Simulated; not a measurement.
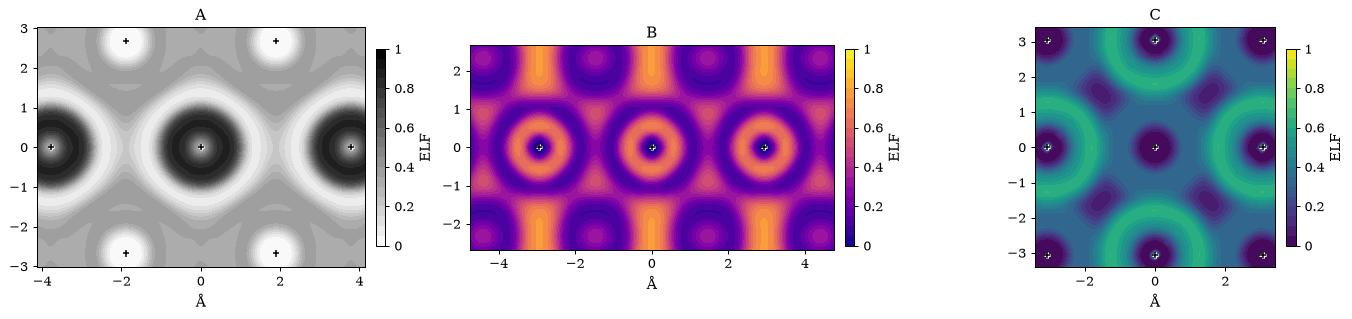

The ELF of 3 systems, each on a plane through atoms (crosses mark nuclei in the plane).

All numbers below come from DFT, r2SCAN, PAW with the program's default frozen-core files, scalar-relativistic; relaxation of cell and atoms.

System 1: Ti, the (010) plane of the conventional cell. Space group P6₃/mmc; computed without spin polarisation.

```xyz
2
Lattice="2.9358 0.0000 0.0000 -1.4679 2.5425 0.0000 0.0000 0.0000 4.6421" Properties=species:S:1:pos:R:3 pbc="T T T"
Ti    0.0000    1.6950    1.1605
Ti    1.4679    0.8475    3.4816
```

System 2: YTl, the (011̄) plane of the conventional cell. Space group Pm-3m.

System 3: SnTe, the (100) plane of the conventional cell. Space group Fm-3m; computed pressure about 7 GPa in this cell.

**Which map belongs to which system?**

Panel A is system 2, YTl: the plane holds Y and Tl. Y–Tl (3.28 Å): the ELF is about 0.25 at the midpoint and 0.10 at its lowest between the atoms: no shared electron pair shows on this line. Panel B is system 1, Ti: the plane holds Ti. Ti–Ti (2.94 Å): the ELF is about 0.25 at the midpoint (no shared electron pair shows on this line). Panel C is system 3, SnTe: the plane holds Sn and Te. Sn–Te (3.06 Å): the ELF peaks at about 0.65 in the valence shell of Te, 1.3 Å from its nucleus, and is about 0.50 at the midpoint.

Timing: 3 timed runs behind this (r2SCAN relaxation; inputs of 2 atoms) took 35 to 52 s of wall time each, on one thread of Arm Neoverse V2 or Intel Xeon Platinum 8488C (Sapphire Rapids). Launch command of the longest: `dft run input.yaml --threads 1 --pin off --max-ram 3072MiB --backend cpu --events-out ev --progress --plain --runs-dir out`. The hosts were shared with other jobs. The program was a development build.
